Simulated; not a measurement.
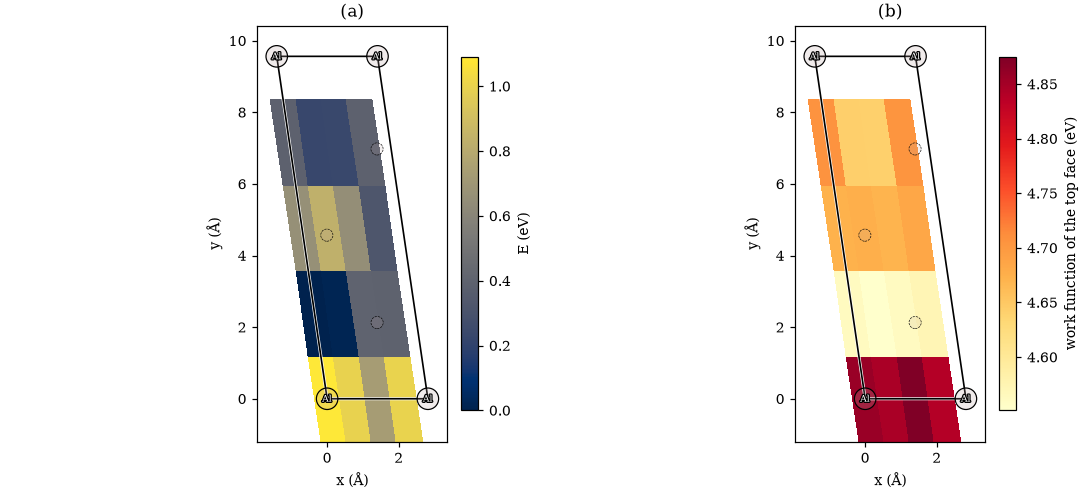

Si on an Al(101) slab cut from the P6_3/mmc phase, its upper half relaxed before the scan (9 atoms of substrate and one adsorbate in a 1 × 1 cell). 
- Si is moved over the surface cell; relaxed at each place: the height of the adsorbate's atoms; substrate rigid; the origin of the map has the adsorbate above Al9.
- Places are given modulo a cell vector. The map is drawn in real space over the plane of the surface.
- The grid has 4 × 4 points.
- Energies: eV, counted from the lowest grid point.
- The relaxed height changes by up to 1.5 Å between neighbouring points. With one adsorbate in each 1 × 1 cell, its nearest image is 2.8 Å away, so neighbouring adsorbates interact.
- Computed with an electronic-structure code, DFT LDA, scalar-relativistic, plane waves, PAW. Settings: cutoff 420 eV, k-mesh 10×3×1, gaussian smearing 0.1 eV, no spin polarisation.

Panel (a) is the energy; panel (b) is the computed work function of the top face, in eV.

In the figure: one coloured cell a grid point, labelled circles for the atoms of the top layer and small ones for the second layer, the outline of one cell of the plane.

### How does the work function of the top face vary over the map, and what is it at the lowest grid point?

It runs from 4.55 eV at (1/4, 1/4) of the cell vectors [nearest 1 Al at 2.42 Å] to 4.87 eV at a bridge site between two Al atoms, (2/4, 0/4) of the cell vectors. At the lowest grid point, (0/4, 1/4) of the cell vectors [nearest 1 Al at 2.42 Å], it is 4.56 eV.

```tsv
second ↓, first →	0/4	1/4	2/4	3/4
3/4	4.71	4.64	4.64	4.71
2/4	4.67	4.68	4.67	4.68
1/4	4.56	4.55	4.56	4.57
0/4	4.86	4.85	4.87	4.84
```

PAW datasets: the set soft_1.

Cost: the run behind this (10 atoms in its input) took 24 min (wall time) on one thread of Arm Neoverse V1. Command: `dft run input.yaml --threads 1 --pin off --max-ram 3072MiB --backend cpu --events-out ev --progress --plain --runs-dir out`. The host was shared, and the program was a development build.
